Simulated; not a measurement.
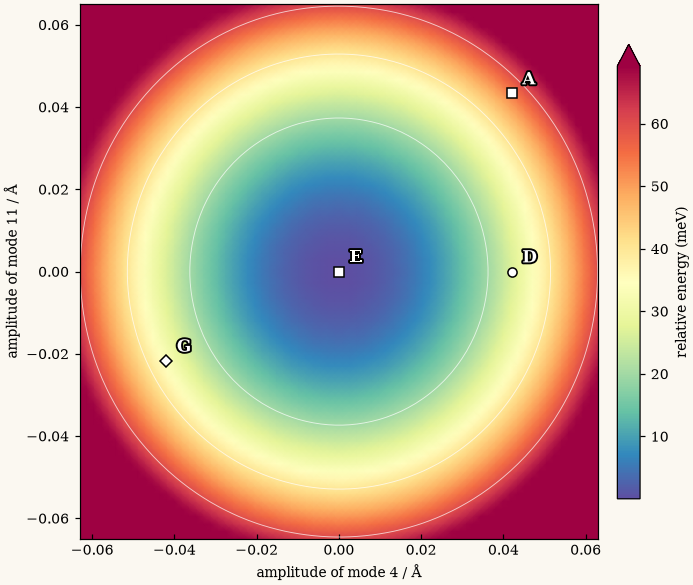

HfN (Fm-3m, No. 225; 4 atoms in the cell). 
- The energy is mapped over two normal modes frozen in (zone-centre modes of the 4-atom cell of this scan, which folds in the wave vector (0, 1/2, 1/2) of the primitive cell).
- The first coordinate is: amplitude of mode 4 (150 cm⁻¹), largest displacement; the second: amplitude of mode 11 (519 cm⁻¹), largest displacement.
- Nothing is relaxed (the cell and all other modes fixed).
- Grid: 7 × 7 points; 25 points were computed and 24 follow by symmetry.
- Points are written as (first, second).
- Energies: meV per cell, counted from the lowest grid point.
- Method: DFT LDA, scalar-relativistic, plane waves, PAW. Settings: cutoff 520 eV, k-mesh 14×14×10 in the order of the run's cell vectors, gaussian smearing 0.15 eV, no spin polarisation.

In the figure: a smooth colour map with a few white contour lines, one colour for all values above the top of the scale, lettered points. Between grid points the surface is interpolated.

Is G the lowest point of the computed grid?

No. G lies 34 meV above the lowest grid point, which is at (0.000 Å, 0.000 Å).

Rank the lettered points by energy, lowest first.

E (0 meV), D (27 meV), G (34 meV), A (54 meV).

What kind of point is each of A, D, E, G: minimum, saddle, maximum or slope?

A: on a slope; D: on a slope; E: minimum; G: on a slope. (In these two coordinates alone; a stationary point may lie a little off the grid point.)

PAW datasets: the set soft_1.

The run behind this (4 atoms in its input) needed 16 min of wall time on 2 threads of Arm Neoverse N1. Command: `dft run input.yaml --threads 2 --pin off --max-ram 4096MiB --backend cpu --events-out ev --progress --plain --runs-dir out`. The host was shared, and the program was a development build.
